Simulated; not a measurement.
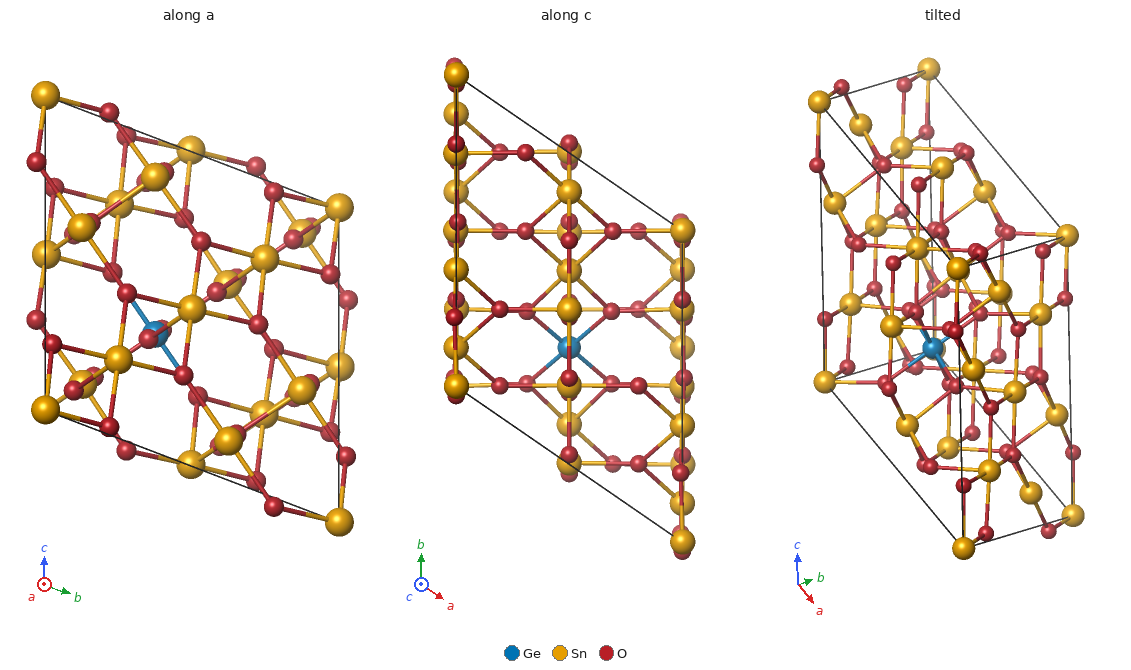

Structure drawing (ball-and-stick), viewed along the a axis, along the c axis and slightly off an axis. Thin lines show the simulation cell, with boundary atoms drawn in all their periodic places.

Describe the arrangement of the atoms.

- The stoichiometry is Sn$_{15}$GeO$_{32}$.
- It takes space group Fmmm (No. 69) on a face-centred orthorhombic lattice.
- The cell comprises 1 formula unit: 15 Sn, 1 Ge, 32 O.
- Ge is coordinated by six O in a distorted octahedral arrangement. Sn is linked to six O in a distorted octahedral arrangement.
- The numbers of neighbours within bonding distance are O 3.
- The bonds build a three-dimensional framework.

The structure was taken from a structure listed in the Materials Project, repeated into a supercell with a point defect put in. The atoms were relaxed in a fixed cell with DFT PBE, scalar-relativistic, plane waves, PAW.

Run time: the PBE relaxation behind this (48 atoms in its input) took 39 s of wall time on 8 threads of Arm Neoverse V1, with a peak memory of 2.4 GiB. The host was shared with other jobs. The program was a development build.
